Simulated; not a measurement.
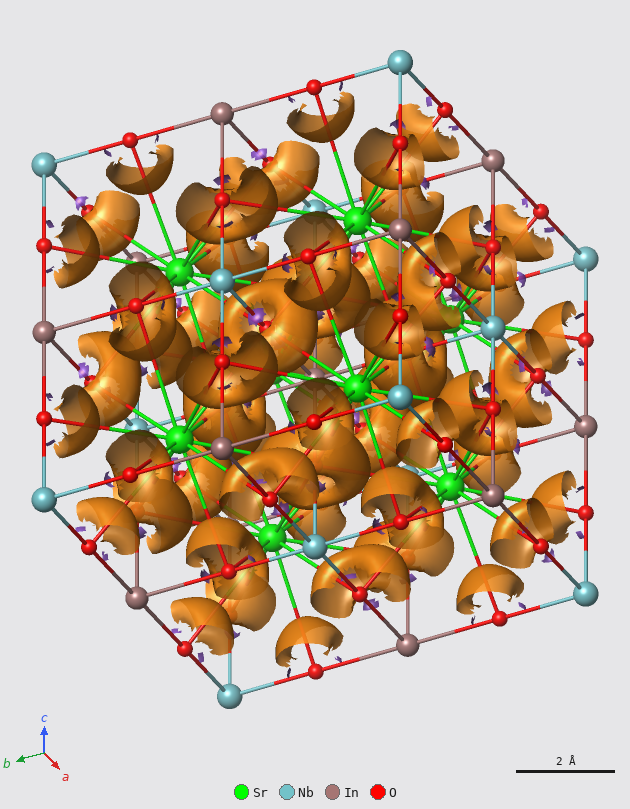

Figure 1: Sr2NbInO6. Where the hole sits when 0.25 electron is taken from the 10-atom cell of the calculation (uniform compensating background, atoms fixed); the change of density for each carrier, counted positive where the carrier is: orange surfaces at +0.01 and purple ones at −0.01 1/Å³, in the conventional cell seen at an oblique angle (the regions close to the nuclei are left out). Cores are masked to 1.0 Å (Sr), 1.0 Å (Nb), 0.9 Å (In) and 0.6 Å (O).

Space group Fm-3m; not relaxed (largest force 0.5 eV/Å); the calculation finds a residual pressure of about −2 GPa at this fixed cell. The cell comes from a database of computed structures, not from a measurement.

Computed with an electronic-structure code, DFT PBE, scalar-relativistic, plane waves, PAW.

In a PAW calculation such maps are meaningful between the atoms, not at the nuclei.

```xyz
40
Lattice="8.2786 0.0000 0.0000 0.0000 8.2786 0.0000 0.0000 0.0000 8.2786" Properties=species:S:1:pos:R:3 pbc="T T T"
Sr    6.2090    2.0697    2.0697
Sr    2.0697    6.2090    2.0697
Sr    2.0697    2.0697    6.2090
Sr    6.2090    6.2090    6.2090
Sr    2.0697    2.0697    2.0697
Sr    6.2090    6.2090    2.0697
Sr    6.2090    2.0697    6.2090
Sr    2.0697    6.2090    6.2090
Nb    0.0000    0.0000    0.0000
Nb    4.1393    4.1393    0.0000
Nb    4.1393    0.0000    4.1393
Nb    0.0000    4.1393    4.1393
In    4.1393    0.0000    0.0000
In    0.0000    4.1393    0.0000
In    0.0000    0.0000    4.1393
In    4.1393    4.1393    4.1393
O     6.2776    0.0000    0.0000
O     2.1383    4.1393    0.0000
O     2.1383    0.0000    4.1393
O     6.2776    4.1393    4.1393
O     2.0010    0.0000    0.0000
O     6.1403    4.1393    0.0000
O     6.1403    0.0000    4.1393
O     2.0010    4.1393    4.1393
O     4.1393    0.0000    2.1383
O     0.0000    4.1393    2.1383
O     0.0000    0.0000    6.2776
O     4.1393    4.1393    6.2776
O     0.0000    0.0000    2.0010
O     4.1393    4.1393    2.0010
O     4.1393    0.0000    6.1403
O     0.0000    4.1393    6.1403
O     4.1393    2.1383    0.0000
O     0.0000    6.2776    0.0000
O     0.0000    2.1383    4.1393
O     4.1393    6.2776    4.1393
O     0.0000    2.0010    0.0000
O     4.1393    6.1403    0.0000
O     4.1393    2.0010    4.1393
O     0.0000    6.1403    4.1393
```

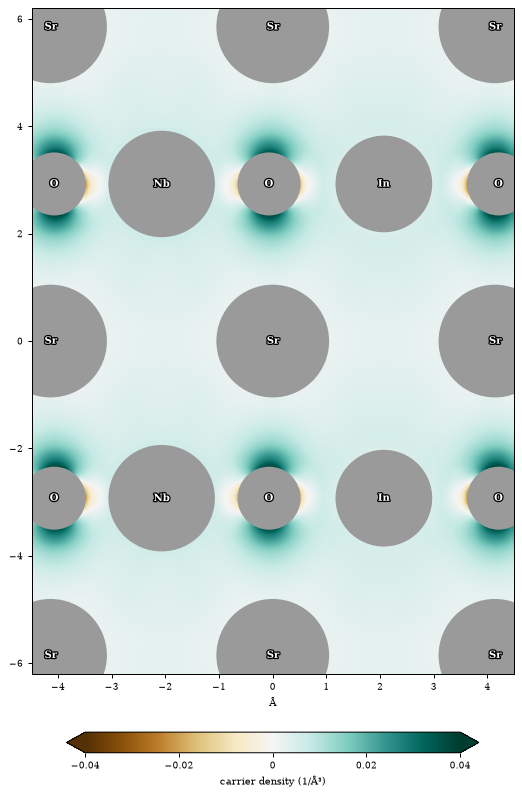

Also shown: a map on the (011) plane of the conventional cell, with grey discs over the atomic cores.

### Where does the doped charge go?

Summed over atomic cells sized by the Bader volumes, the hole divides as O about 75 %, Sr about 15 %, Nb little and In little; the most favoured element is O, which fills 60 % of the volume.
Over the whole cell, outside the cores, it is densest at the edge of the masked core of O.
The counter-flow of charge adds up to under 0.1 e for each carrier.
These are shares of the net change, screening included; the states that take the carrier can be more concentrated.

Run times: 56 s (hole) and 56 s (base cell), on 2 threads of Arm Neoverse N1, with other jobs on the host.
